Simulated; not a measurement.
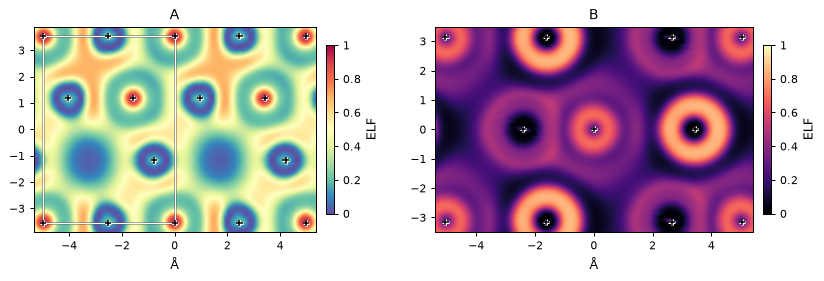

The electron localisation function of 2 systems, each on a plane through atoms (crosses mark nuclei in the plane).

These are results of Kohn-Sham DFT of a periodic cell, PBEsol, built-in PAW, not measurements.

System 1: Al3Cu2, the (110) plane of the conventional cell. Space group P-3m1; a structure from a database of computed crystals, not necessarily the ambient phase.

```cif
data_structure
_symmetry_space_group_name_H-M 'P 1'
_symmetry_Int_Tables_number 1
_cell_length_a 4.0920
_cell_length_b 4.0920
_cell_length_c 4.9928
_cell_angle_alpha 90.000
_cell_angle_beta 90.000
_cell_angle_gamma 120.000
_cell_volume 72.40
loop_
_atom_site_label
_atom_site_type_symbol
_atom_site_fract_x
_atom_site_fract_y
_atom_site_fract_z
_atom_site_occupancy
Cu1 Cu 0.66667 0.33333 0.15800 1
Cu2 Cu 0.33333 0.66667 0.84200 1
Al1 Al 0.66667 0.33333 0.64954 1
Al2 Al 0.33333 0.66667 0.35046 1
Al3 Al 0.00000 0.00000 0.00000 1
```

System 2: LaGe3Ir, the (11̄0) plane of the conventional cell. Space group I4mm; a structure from a database of computed crystals, not necessarily the ambient phase; computed pressure about −2 GPa in this cell.

### Which map belongs to which system?

Panel A is system 1, Al3Cu2: the plane holds Cu and Al. Al–Cu (2.45 Å): the ELF peaks at about 0.70 between the atoms. Panel B is system 2, LaGe3Ir: the plane holds Ir, La and Ge. Ge–Ir (2.41 Å): the ELF is about 0.40 at the midpoint.

Wall times with 5 atoms in the input: PBEsol relaxation, 3.8 s on 2 threads of Intel Xeon 6975P-C (Granite Rapids); PBEsol band structure, 80 s on one thread of Intel Xeon at 2.3 GHz. Launch command of the longer: `dft run input.yaml --threads 1 --pin off --max-ram 3584MiB --backend cpu --events-out ev --progress --plain --runs-dir out`. This isn't a like-for-like benchmark. The hosts were shared with other jobs. The program was a development build.
